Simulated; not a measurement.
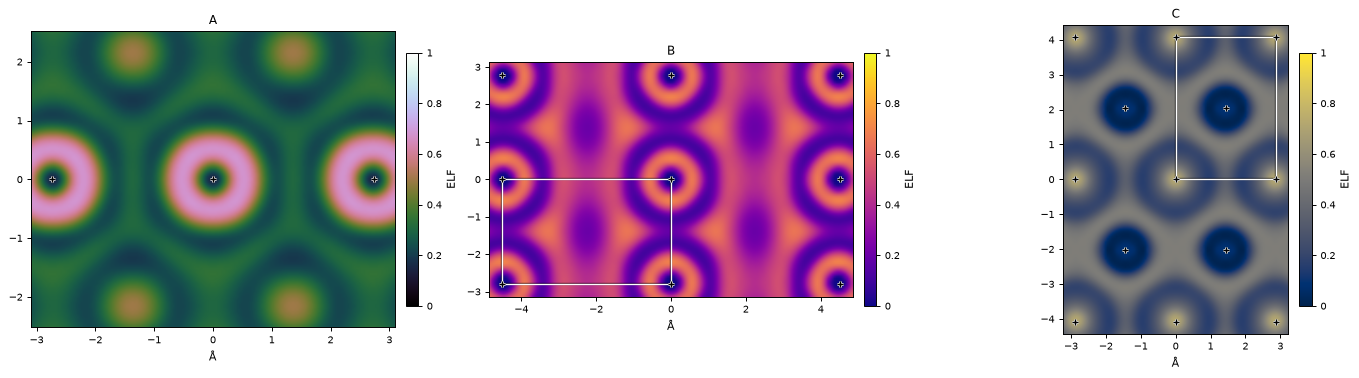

The ELF of 3 systems, each on a plane through atoms (crosses mark nuclei in the plane).

These are results of Kohn-Sham DFT of a periodic cell, r2SCAN, built-in PAW, not measurements.

System 1: Ru, the (010) plane of the conventional cell. Space group P6₃/mmc; computed pressure about −14 GPa in this cell.

```
CELL_PARAMETERS angstrom
2.74141 0.00000 0.00000
-1.37070 2.37413 0.00000
0.00000 0.00000 4.33825
ATOMIC_POSITIONS crystal
Ru 0.66667 0.33333 0.75000
Ru 0.33333 0.66667 0.25000
```

System 2: AlNi, the (110) plane of the conventional cell. Space group Pm-3m; computed pressure about −3 GPa in this cell; the program warned that a starting moment wasn't kept; spin-polarised, but the moments vanished.

System 3: Ti, the (010) plane of the conventional cell. Space group P6/mmm; a cell that goes back to a database of computed crystals (as listed there, or changed since), not necessarily the ambient phase; computed pressure about 5 GPa in this cell.

```
Ti
1.0
     4.50565    0.00000    0.00000
    -2.25282    3.90200    0.00000
     0.00000    0.00000    2.78805
Ti
3
Direct
  0.66667 0.33333 0.50000
  0.33333 0.66667 0.50000
  0.00000 0.00000 0.00000
```

Match each panel to its system.

Panel A is system 1, Ru: the plane holds Ru. Ru–Ru (2.74 Å): the ELF is about 0.30 at the midpoint. Panel B is system 3, Ti: the plane holds Ti. Ti–Ti (2.79 Å): the ELF is about 0.20 at the midpoint; no shared electron pair shows on this line. Panel C is system 2, AlNi: the plane holds Ni and Al. Al–Ni (2.50 Å): the ELF is about 0.40 at the midpoint.

Time and hardware: 3 timed runs behind this (r2SCAN single point; inputs of 2 to 3 atoms) took 4 to 16 s of wall time each, on 1 to 2 threads of various AMD EPYC and Intel Xeon processors. Launch command of the longest: `dft run input.yaml --threads 2 --pin off --max-ram 5632MiB --backend cpu --events-out ev --progress --plain --runs-dir out`. The hosts were shared, and the program was a development build.
